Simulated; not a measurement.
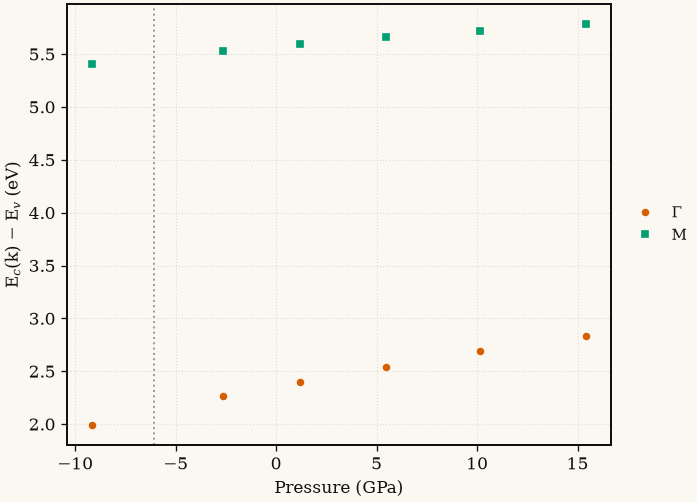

Lowest conduction level at each named k point, counted from the valence-band top at Γ. One run is left out (dotted line).

System: wurtzite GaN, space group P6_3mc, 4 atoms in the cell. The cell is scaled at fixed shape and fractional positions. At 11.31 Å³/atom, a = 3.180 Å, c = 5.166 Å (hexagonal axes). Level of theory: r2SCAN, all-electron LAPW, no spin polarisation, no spin-orbit coupling, 10×10×5 k mesh.

| pressure | Γ (eV) | M (eV) | volume (Å³/atom) |
| --- | --- | --- | --- |
| −9.2 GPa | 1.99 | 5.41 | 11.99 |
| −2.6 GPa | 2.26 | 5.53 | 11.54 |
| 1.2 GPa | 2.40 | 5.60 | 11.31 |
| 5.4 GPa | 2.54 | 5.66 | 11.08 |
| 10.2 GPa | 2.69 | 5.72 | 10.86 |
| 15.4 GPa | 2.84 | 5.78 | 10.63 |

### Fill in the row for −6.1 GPa.

Fits through the other points give 2.12 eV at Γ and 5.47 eV at M (parabolas). The run itself gives 2.13 and 5.47 eV, within 0.01 eV of the estimates.

LDA, GGA and most meta-GGA functionals understate gaps.

Wall times with 4 atoms in the input: r2SCAN band structure, 14 s on 2 threads of Intel Xeon 6975P-C (Granite Rapids); r2SCAN single point (6 runs), 25 to 28 s each on 2 threads of Arm Neoverse V2. The times give a sense of scale, and aren't a controlled comparison. The hosts were shared, and the program was a development build.
